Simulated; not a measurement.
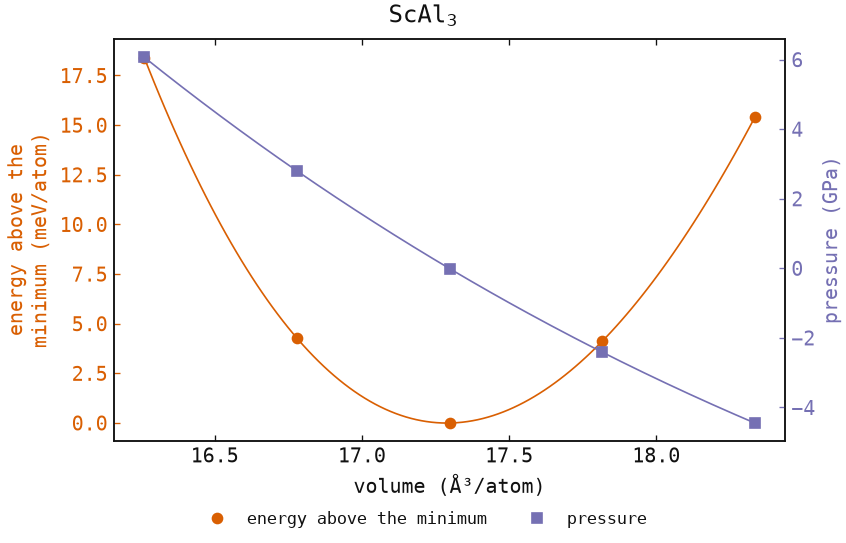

The plot gives the computed energy above the minimum and pressure against volume for ScAl₃, space group Pm-3m (No. 221).

Structure:
```xyz
4
Lattice="4.1053 0.0000 0.0000 0.0000 4.1053 0.0000 0.0000 0.0000 4.1053" Properties=species:S:1:pos:R:3 pbc="T T T"
Sc    0.0000    0.0000    0.0000
Al    2.0527    0.0000    2.0527
Al    0.0000    2.0527    2.0527
Al    2.0527    2.0527    0.0000
```

Computed with an electronic-structure code: third-order Birch-Murnaghan fit to density functional energies at scaled volumes of the given relaxed cell, shape and atoms relaxed at each volume (as far as symmetry leaves them free); energies count from the fitted minimum; plane waves with PAW datasets, Γ-centred k mesh. Level: PBE, no spin polarisation.

| setting | value |
| --- | --- |
| wave cutoff | 420 eV |
| k mesh | 10×10×10 |
| occupations | Gaussian |
| smearing width | 0.1 eV |

### How stiff is the solid, and where is its volume at rest?

A third-order Birch–Murnaghan fit gives V0 = 17.29 Å³/atom, B0 = 86.6 GPa and B′ = 4.3.

### How does the pressure vary with volume?

It falls from 6.07 GPa at volume 16.260 Å³/atom to −4.45 GPa at 18.335 Å³/atom, and changes sign near 17.30 Å³/atom.

The computed values:

```csv
volume (Å³/atom),energy above the minimum (meV/atom),pressure (GPa)
16.260,18.4,6.07
16.779,4.3,2.80
17.298,0.0,-0.01
17.816,4.1,-2.41
18.335,15.4,-4.45
```

Wall time of the runs with 4 atoms in the input, where recorded: PBE single point (4 runs), 1.6 to 2 s each on one thread of Intel Xeon 6975P-C (Granite Rapids); PBE cell relaxation, 10 s on 4 threads of AMD EPYC (Zen 3). Launch command of the longest: `dft run input.yaml --threads 4 --pin off --max-ram 11264MiB --backend cpu --events-out ev --progress --plain --runs-dir out`. This isn't a like-for-like benchmark. The hosts were shared, and the program was a development build.
